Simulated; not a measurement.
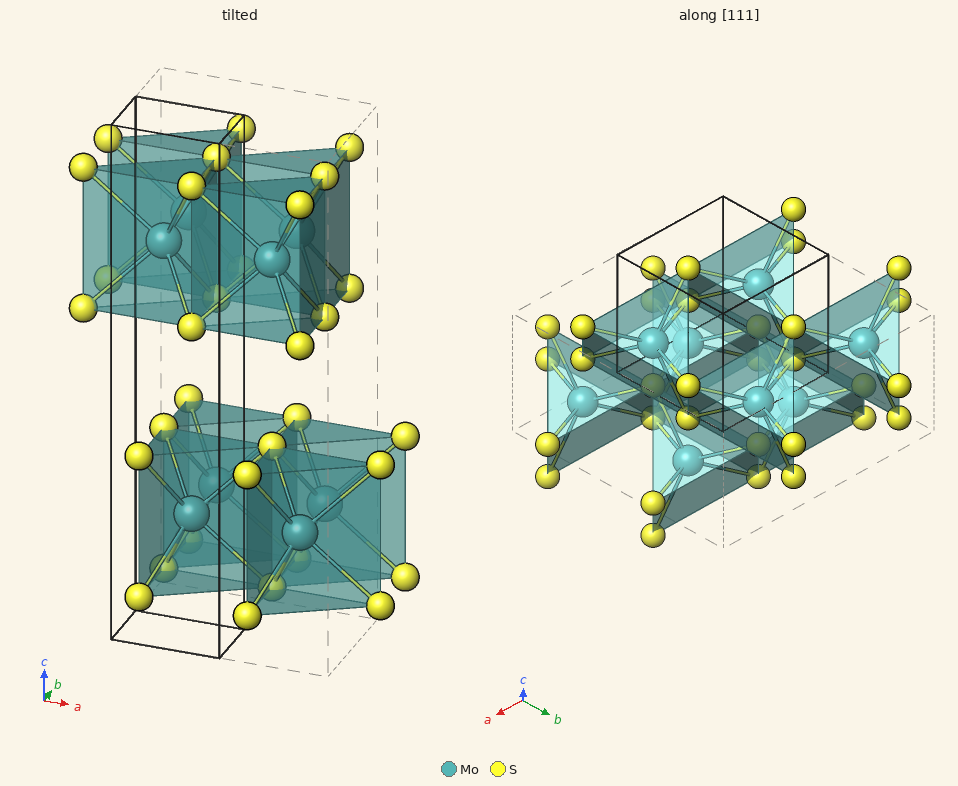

We look at a polyhedral model of the crystal slightly off an axis and along [111]. The drawing covers 2×2×1 cells, and the solid lines enclose one conventional unit cell. Some atoms of the next cells are drawn as well.

- Formula: MoS$_{2}$.
- Space group: P6_3/mmc (No. 194). Lattice: primitive hexagonal.
- Type of structure: 2H molybdenite (MoS₂) type.
- The cell holds 6 atoms (2 Mo, 4 S), Z = 2.
- The polyhedra are MoS6 trigonal prisms; they share edges.
- Mo is coordinated by six S in a trigonal prismatic arrangement. S bonds to three Mo in a trigonal pyramidal arrangement. Some metal-metal contacts may not be counted.
- The contacts within bonding distance build MoS2 layers parallel to (001).

The structure was taken from a structure listed in the Materials Project. It was relaxed with DFT PBEsol, scalar-relativistic, plane waves, PAW under a constraint or pressure on the cell, so some stress remains.

At this level of theory the cell isn't at rest (compressed, at 8 GPa), so its distances can differ from those at equilibrium, the more so the softer the solid.

The run behind this (6 atoms in its input) needed 34 s of wall time on one thread of Intel Xeon 6975P-C (Granite Rapids), with a peak memory of 0.53 GiB. The command was `dft run input.yaml --threads 1 --pin off --max-ram 2560MiB --backend cpu --events-out ev --progress --plain --runs-dir out`. The host was shared, so the time is rough. The program was a development build.
